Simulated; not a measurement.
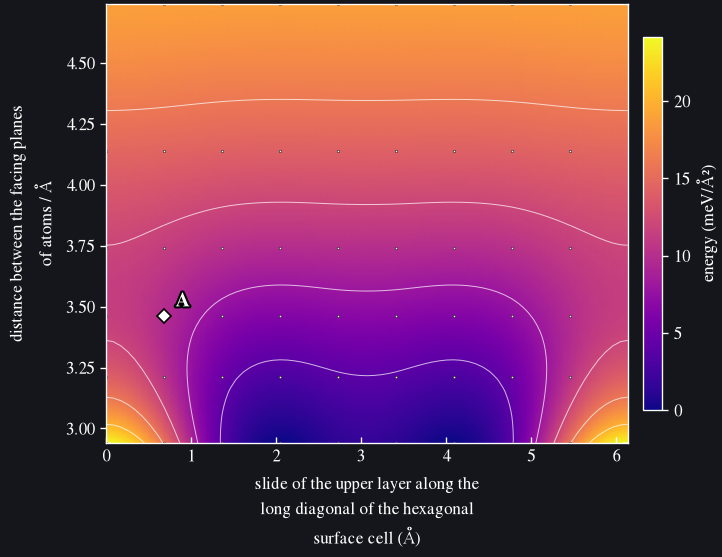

A bilayer of two PtS₂ sheets (1T type), the upper one turned by 180 degrees about the normal (6 atoms in the cell). 
- The upper layer of a bilayer is slid along a line and lifted, both layers rigid.
- First axis: slide of the upper layer along the long diagonal of the hexagonal surface cell, from S4 above S3. Second axis: distance between the facing planes of atoms.
- The grid has 9 × 6 points; 30 points were computed and 24 follow by symmetry.
- Points are written as (first, second).
- Energies are in meV/Å², from the lowest grid point.
- These are results of DFT PBE+D3(BJ), scalar-relativistic, plane waves, PAW, not measurements. Settings: cutoff 420 eV, k-mesh 9×9×1, gaussian smearing 0.05 eV, no spin polarisation.

Drawn: a smooth colour map with a few white contour lines, dots at the grid points, the point A. Between grid points the surface is interpolated.

Which way does the force act at A, and how strong is it?

Answer. A, at (0.68 Å, 3.46 Å), is not a stationary point. The computed force is 4 meV/Å² for each Å towards larger values of the first coordinate and 2.4 meV/Å² for each Å towards smaller values of the second coordinate.

PAW datasets: the set soft_1.

Run time: the run behind this (6 atoms in its input) took 8.6 min on one thread of Arm Neoverse V2. Launch command: `dft run input.yaml --threads 1 --pin off --max-ram 3072MiB --backend cpu --events-out ev --progress --plain --runs-dir out`. The host was shared with other jobs. The program was a development build.
